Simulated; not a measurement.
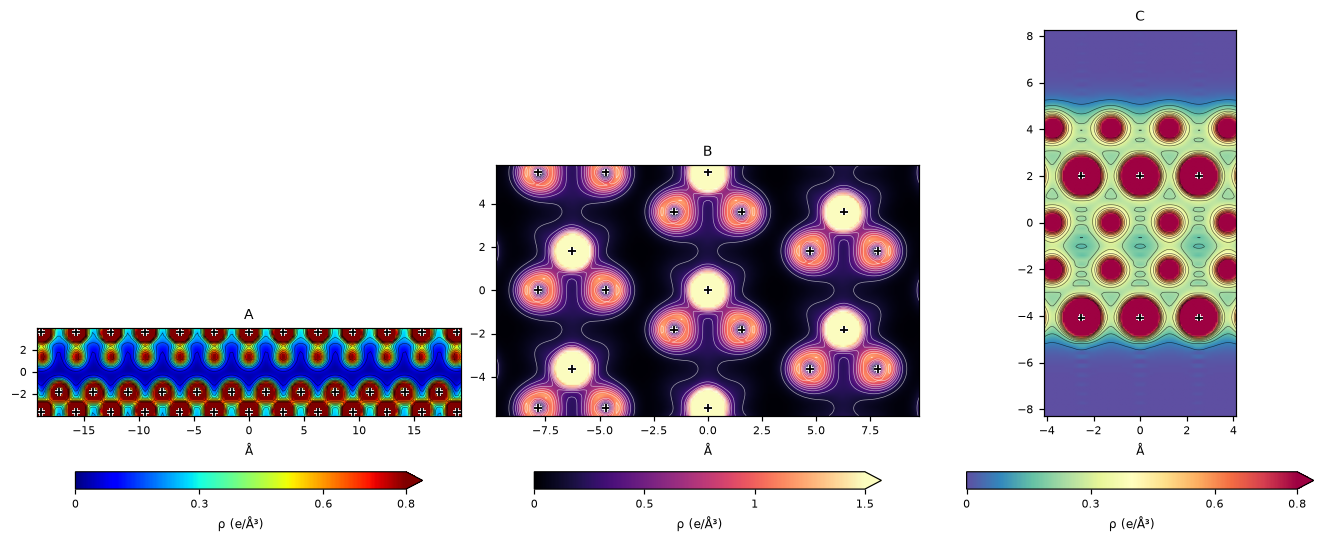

The valence electron density of 3 systems, each on a plane through atoms (crosses mark nuclei in the plane).

Computed with an electronic-structure code, DFT PBEsol, scalar-relativistic, plane waves, PAW.

System 1: Cu (slab), the (100) plane of the calculation cell, a cut from vacuum to vacuum. Computed without spin polarisation.

```
Cu
1.0
    15.11811    0.00000    0.00000
    -1.25984    2.18211    0.00000
     0.00000    0.00000   20.22926
Cu
27
Cartesian
  0.0000 0.0000 1.5000
  0.0001 1.4547 3.5573
  1.2473 0.7201 5.5817
  2.5197 0.0000 1.5000
  2.5196 1.4547 3.5573
  3.7816 0.7286 5.5843
  5.0393 0.0000 1.5000
  5.0394 1.4547 3.5573
  6.3097 0.7334 5.6007
  7.5591 0.0000 1.5000
  7.5591 1.4547 3.5573
  8.8185 0.7272 5.6080
  10.0788 0.0000 1.5000
  10.0787 1.4547 3.5573
  11.3428 0.7298 5.6057
  12.5984 0.0000 1.5000
  12.5984 1.4547 3.5573
  13.8563 0.7263 5.5976
  13.8054 2.1516 7.6519
  1.2525 2.1779 7.5906
  5.0602 0.0120 7.6042
  7.5960 0.0214 7.6871
  10.0885 0.0057 7.6349
  11.3217 2.1724 7.6562
  0.0464 1.4816 9.5747
  2.5122 1.4504 9.6494
  4.9753 1.4178 9.5875
```

System 2: MoWS$_{4}$ (interface cell), the (11̄0) plane of the calculation cell. Computed without spin polarisation.

```xyz
36
Lattice="5.4440 0.0000 0.0000 1.8147 6.2833 0.0000 32.6642 0.0000 18.8798" Properties=species:S:1:pos:R:3 pbc="T T T"
Mo    4.5401    6.2774    0.5026
S     4.5414    1.5549    0.5003
S     6.3560    4.7161    0.5024
Mo    7.2698    6.2784    2.0732
S     7.2684    1.5539    2.0732
S     9.0828    4.7191    2.0745
Mo    9.9904    6.2789    3.6440
S     9.9913    1.5533    3.6434
S    11.8057    4.7204    3.6438
Mo   12.7125    6.2789    5.2156
S    12.7134    1.5533    5.2161
S    14.5279    4.7204    5.2158
Mo   15.4358    6.2784    6.7864
S    15.4346    1.5539    6.7864
S    17.2488    4.7191    6.7850
Mo   18.1503    6.2775    8.3570
S    18.1515    1.5550    8.3592
S    19.9659    4.7161    8.3572
W    20.8649    6.2764    9.9306
S    20.8649    1.5560    9.9323
S    22.6798    4.7131    9.9304
W    23.5790    6.2755   11.5071
S    23.5811    1.5574   11.5065
S    25.3961    4.7099   11.5054
W    26.3026    6.2751   13.0822
S    26.3024    1.5585   13.0830
S    28.1172    4.7081   13.0826
W    29.0246    6.2751   14.6572
S    29.0246    1.5585   14.6564
S    30.8394    4.7081   14.6568
W    31.7451    6.2755   16.2323
S    31.7472    1.5573   16.2329
S    33.5622    4.7099   16.2340
W    34.4750    6.2764   17.8088
S    34.4750    1.5560   17.8071
S    36.2899    4.7131   17.8089
```

System 3: MoS$_{2}$, the (110) plane of the conventional cell. Space group R3m; computed without spin polarisation.

```
CELL_PARAMETERS angstrom
3.14312 0.00000 0.00000
-1.57156 2.72202 0.00000
0.00000 0.00000 18.84987
ATOMIC_POSITIONS crystal
Mo 0.00000 0.00000 0.00000
Mo 0.66667 0.33333 0.33333
Mo 0.33333 0.66667 0.66666
S 0.66667 0.33333 0.08265
S 0.33333 0.66667 0.41598
S 0.00000 0.00000 0.74931
S 0.33333 0.66667 0.25066
S 0.00000 0.00000 0.58399
S 0.66667 0.33333 0.91732
```

Question: Which map belongs to which system?

Answer: Panel A is system 2, MoWS$_{4}$: the plane holds Mo, S and W. Mo–S (2.39 Å): ρ at the midpoint is about 0.62 e/Å³. Panel B is system 3, MoS$_{2}$: the plane holds Mo and S. Mo–S (2.39 Å): ρ at the midpoint is about 0.62 e/Å³. Panel C is system 1, Cu: the plane holds Cu. Cu–Cu (2.52 Å): ρ at the midpoint is about 0.29 e/Å³.

Wall times: PBEsol cell relaxation (2 runs, 3 to 36 atoms), 3.5 to 5.3 min each on 1 to 4 threads; PBEsol relaxation (27 atoms), 12 min on 4 threads. They ran on various Intel Xeon processors. Launch command of the longest: `dft run input.yaml --threads 4 --pin off --max-ram 12288MiB --backend cpu --events-out ev --progress --plain --runs-dir out`. The times give a sense of scale, and aren't a controlled comparison. The hosts were shared, so the times are rough. The program was a development build.
